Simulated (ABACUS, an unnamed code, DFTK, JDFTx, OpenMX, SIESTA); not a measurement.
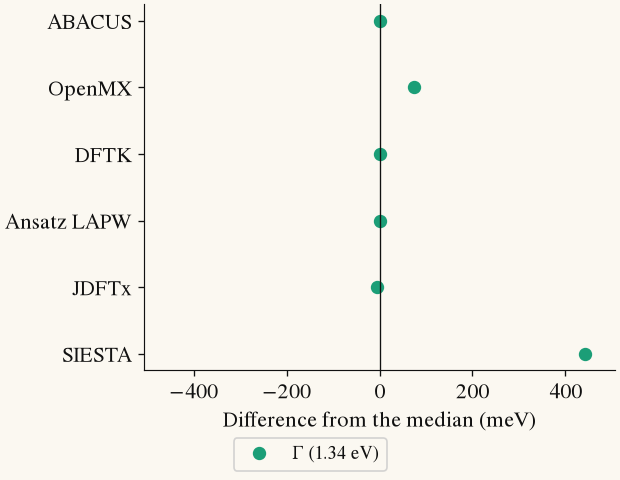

Lowest conduction level at Γ, counted from the valence-band top at Γ, for zincblende AgI, space group F-43m, 2 atoms in the primitive cell; cubic a = 6.473 Å. Six programs ran PBE (no spin polarisation, no spin-orbit coupling) on the same cell and 7×7×7 k mesh. The plot shows each result less the median of the plane-wave and all-electron runs, which the legend gives.

**What spread should one expect between these programs?**

The plane-wave and all-electron programs (ABACUS, JDFTx, DFTK and unnamed-code LAPW) agree within 6 meV at this point. OpenMX departs by +75 meV (at Γ) and SIESTA departs by +441 meV (at Γ).

| program | kind | valence electrons | Γ (eV) |
| --- | --- | --- | --- |
| SIESTA | local basis | 26 | 1.780 |
| JDFTx | plane waves | 26 | 1.334 |
| unnamed-code LAPW | all-electron | – | 1.340 |
| DFTK | plane waves | 26 | 1.338 |
| OpenMX | local basis | 24 | 1.413 |
| ABACUS | plane waves | 26 | 1.338 |

Settings. PseudoDojo 0.4 standard (PBE files), DZP (energy shift 0.002 Ry) basis, Fermi-Dirac smearing of 0.05 eV (SIESTA 5.4.2). PseudoDojo-SR-PBE-0.5-standard, 1116 eV cutoff, Fermi-Dirac smearing of 0.05 eV (JDFTx 1.7.0 (patched build)). all-electron LAPW, Fermi-Dirac smearing of 0.05 eV (unnamed code). dojo.nc.sr.pbe.v0_4_1.standard.upf (PBE), 1116 eV cutoff, Fermi-Dirac smearing of 0.05 eV (DFTK). OpenMX 2013 PBE set, I7.0-s3p2d2f1, Ag7.0-s3p2d2, grid cutoff 400 Ry, Fermi-Dirac smearing of 0.05 eV (OpenMX). PseudoDojo NC SR 0.4.1 PBE standard, 1116 eV cutoff, Fermi-Dirac smearing of 0.05 eV (ABACUS 3.10.1).

Spin-orbit coupling is left out, which matters for I. LDA, GGA and most meta-GGA functionals understate gaps. OpenMX and SIESTA: the basis of atomic orbitals isn't converged, which shifts gaps and empty levels.

Wall time with 2 atoms in the input: PBE single point in the unnamed code, 7.4 s on one thread. The unnamed code was a development build.
